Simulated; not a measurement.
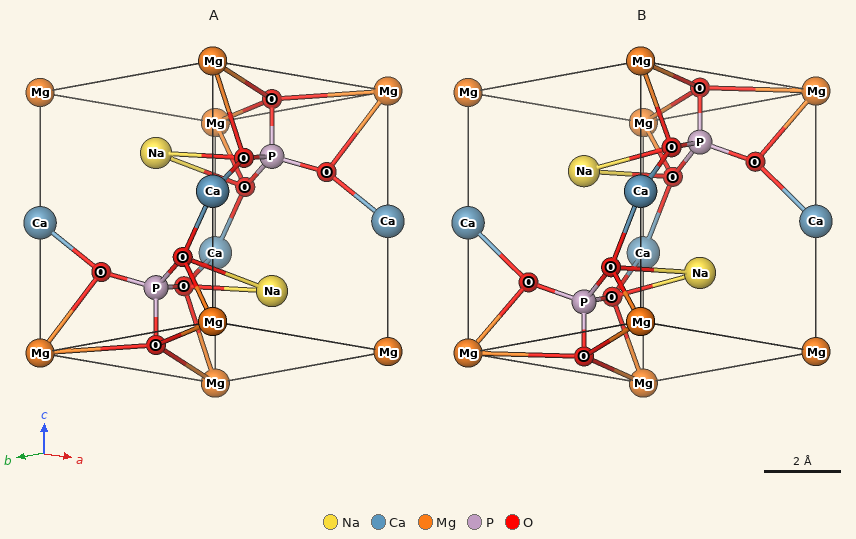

Two geometries of a crystal of Na₂CaMgP₂O₈ (set up in P-3m1), drawn at one scale. One is the start of a relaxation, the other its converged end. A ball-and-stick model of the cell of the calculation, seen from a free direction.

All numbers below come from an electronic-structure code, DFT, PBE, plane-wave PAW, default files, scalar-relativistic, frozen cores. (plane-wave cutoff 420 eV; k-point mesh 5 × 5 × 3; occupations fermi dirac; smearing width 0.02 eV; no spin polarisation; potentials kind: paw, frozen_core: stored; atoms relaxed in a fixed cell; force threshold 0.02 eV/Å; at most 60 steps)

Which one is relaxed?

Answer. Structure B is the relaxed one. Over 5 accepted moves (6 points after the start) the energy falls by 2.534 eV per cell of the calculation. The largest force component goes from 3.9 to 0.018 eV/Å. The line search rejected the trial step at point 5 of the run, counted from 0. The largest moves, 0.51 Å, are those of Na atoms. Largest moves by element: Na 0.51 Å, P 0.40 Å, O 0.32 Å. Ca and Mg stay in place. The cell stays as it was. Near-neighbour distances that change, for instance: Ca–Na 3.620 → 3.378 Å, Mg–O 2.766 → 2.526 Å, Na–O 1.903 → 2.092 Å, Ca–O 2.124 → 2.306 Å. Bond angles that change, for instance: Na–O–Na 156.3° → 169.2°, Na–O–Ca 96.2° → 85.3°, O–Ca–O 82.6° → 73.8°. The space group stays P-3m1 (No. 164).

Timing: the run behind this (14 atoms in its input) took 44 s of wall time on one thread of Intel Xeon Platinum 8488C (Sapphire Rapids), with a peak memory of 0.54 GiB. Launch command: `dft run input.yaml --threads 1 --pin off --max-ram 3072MiB --backend cpu --events-out ev --progress --plain --runs-dir out`. The host was shared, so the time is rough. The program was a development build.
